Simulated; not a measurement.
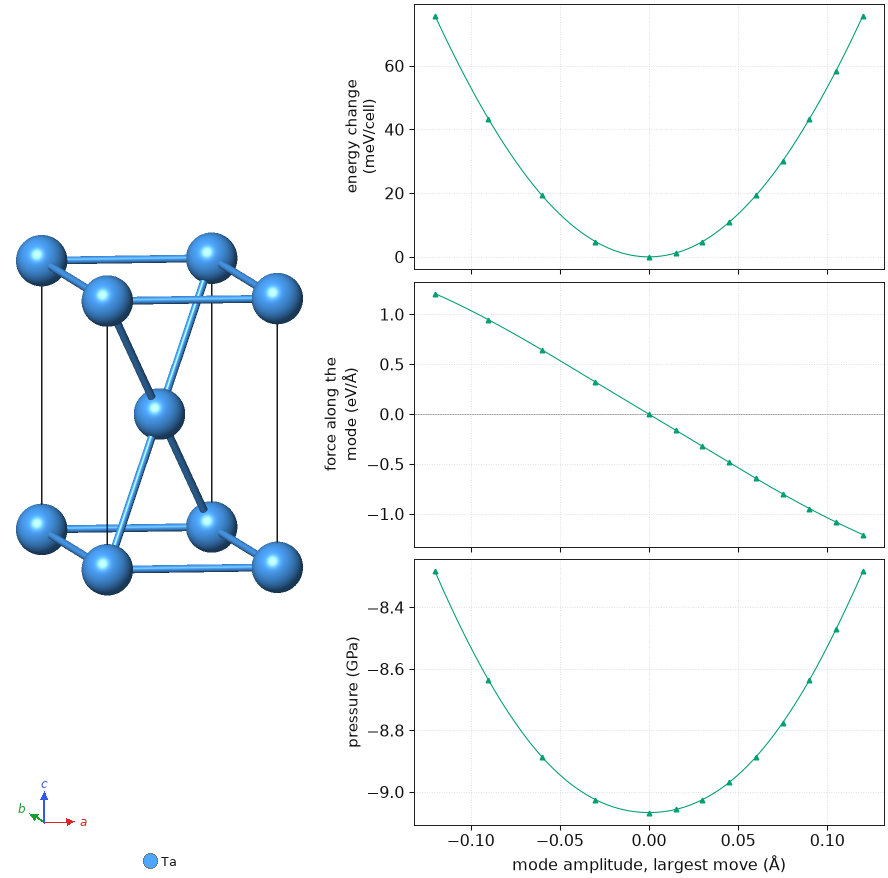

Plotted: energy change, force along the mode and pressure against mode amplitude for Ta, space group Im-3m (No. 229). The cell is drawn beside the plot.

Structure:
```xyz
2
Lattice="-1.6513 1.6513 1.6513 1.6513 -1.6513 1.6513 3.3026 3.3026 0.0000" Properties=species:S:1:pos:R:3 pbc="T T T"
Ta    0.0000    0.0000    0.0000
Ta    1.6513    1.6513    1.6513
```

Displacement pattern for amplitude 1 (x, y, z for each atom, in the order of the cell):
```csv
atom,x,y,z
Ta1,-0.71,0.71,0.00
Ta2,0.71,-0.71,0.00
```

Calculation: a normal mode of the cell frozen into a crystal at growing amplitude, by plane-wave density functional theory with PAW datasets, free energies less that of the undisturbed cell, pressure positive in compression; scalar-relativistic. Level: LDA, no spin polarisation.

- wave cutoff: 420 eV
- k mesh: 18×18×10
- occupations: Gaussian
- smearing width: 0.15 eV
- k shift: (0, 0, 0) (mesh steps)
- start: as given

The points at mode amplitude −0.09, −0.03, 0.06 and 0.12 follow from computed ones by symmetry.

Question: Is the given structure stable along this path?

Answer: Yes: the energy rises on both sides of the starting structure, which is therefore a minimum along this path.

Question: How does the force along the mode vary with mode amplitude?

Answer: It falls from 1.21 eV/Å at mode amplitude −0.120 Å to −1.21 eV/Å at 0.120 Å, and changes sign near 0.000 Å.

Limits of the calculation: reference crystal is not relaxed.

The computed values:

```json
{"mode amplitude, largest move (Å)": "-0.120", "energy change (meV/cell)": "75.7", "force along the mode (eV/Å)": "1.21", "pressure (GPa)": "-8.283"}
{"mode amplitude, largest move (Å)": "-0.090", "energy change (meV/cell)": "43.3", "force along the mode (eV/Å)": "0.95", "pressure (GPa)": "-8.636"}
{"mode amplitude, largest move (Å)": "-0.060", "energy change (meV/cell)": "19.3", "force along the mode (eV/Å)": "0.64", "pressure (GPa)": "-8.886"}
{"mode amplitude, largest move (Å)": "-0.030", "energy change (meV/cell)": "4.8", "force along the mode (eV/Å)": "0.32", "pressure (GPa)": "-9.025"}
{"mode amplitude, largest move (Å)": "0.000", "energy change (meV/cell)": "0.0", "force along the mode (eV/Å)": "0.00", "pressure (GPa)": "-9.067"}
{"mode amplitude, largest move (Å)": "0.015", "energy change (meV/cell)": "1.2", "force along the mode (eV/Å)": "-0.16", "pressure (GPa)": "-9.057"}
{"mode amplitude, largest move (Å)": "0.030", "energy change (meV/cell)": "4.8", "force along the mode (eV/Å)": "-0.32", "pressure (GPa)": "-9.025"}
{"mode amplitude, largest move (Å)": "0.045", "energy change (meV/cell)": "10.9", "force along the mode (eV/Å)": "-0.48", "pressure (GPa)": "-8.969"}
{"mode amplitude, largest move (Å)": "0.060", "energy change (meV/cell)": "19.3", "force along the mode (eV/Å)": "-0.64", "pressure (GPa)": "-8.886"}
{"mode amplitude, largest move (Å)": "0.075", "energy change (meV/cell)": "30.1", "force along the mode (eV/Å)": "-0.80", "pressure (GPa)": "-8.775"}
{"mode amplitude, largest move (Å)": "0.090", "energy change (meV/cell)": "43.3", "force along the mode (eV/Å)": "-0.95", "pressure (GPa)": "-8.636"}
{"mode amplitude, largest move (Å)": "0.105", "energy change (meV/cell)": "58.5", "force along the mode (eV/Å)": "-1.08", "pressure (GPa)": "-8.470"}
{"mode amplitude, largest move (Å)": "0.120", "energy change (meV/cell)": "75.7", "force along the mode (eV/Å)": "-1.21", "pressure (GPa)": "-8.283"}
```

Cost: 9 of the runs behind this (LDA single point; inputs of 2 atoms) took 8.2 to 12 s of wall time each (median 8.9 s), on 2 threads of Arm Neoverse V1. Launch command: `dft run input.yaml --threads 2 --pin off --max-ram 5120MiB --backend cpu --events-out ev --progress --plain --runs-dir out`. The hosts were shared with other jobs. The program was a development build.
